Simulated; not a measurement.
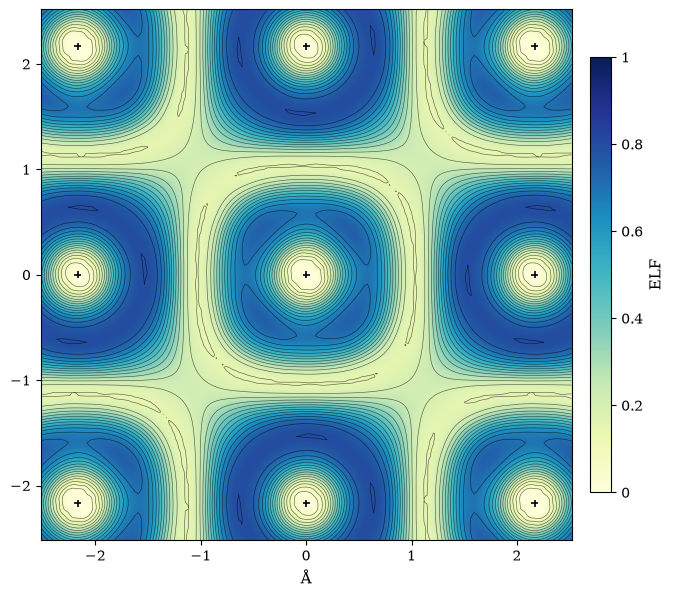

The electron localisation function on a plane through atoms (crosses mark nuclei in the plane).

These are results of Kohn-Sham DFT of a periodic cell, PBEsol, built-in PAW, not measurements.

Candidates:
A. MgB2, a = 2.96 Å, b = 2.96 Å, c = 3.52 Å, α = 90.00°, β = 90.00°, γ = 120.00°. Space group P6/mmm; computed pressure about 13 GPa in this cell.
B. TiSb2, a = 6.66 Å, b = 6.66 Å, c = 5.82 Å, α = 90.00°, β = 90.00°, γ = 90.00°. Space group I4/mcm; computed pressure about −2 GPa in this cell.
C. TaN, a = 4.34 Å, b = 4.34 Å, c = 4.34 Å, α = 90.00°, β = 90.00°, γ = 90.00°. Space group Fm-3m; a cell that goes back to a database of computed crystals (as listed there, or changed since), not necessarily the ambient phase; computed pressure about 10 GPa in this cell.

**Which system is this?**

Candidate C: TaN on the (010) plane of the conventional cell, which holds Ta and N. Ta–N (2.17 Å): the ELF peaks at about 0.80 in the valence shell of N, 0.7 Å from its nucleus, and is about 0.15 at the midpoint: no localised pair shows between them. Ta–Ta (3.07 Å): the ELF is about 0.20 at the midpoint; no shared electron pair shows on this line.

Wall times: PBEsol single point (3 atoms), 0.81 s on 2 threads of Arm Neoverse V1; PBEsol cell relaxation (2 atoms), 4.8 s on 2 threads of Arm Neoverse V2; PBEsol band structure (6 atoms), 40 s on one thread of Intel Xeon at 2.3 GHz. Each time covers all that its run computed. The hosts were shared with other jobs. The program was a development build.
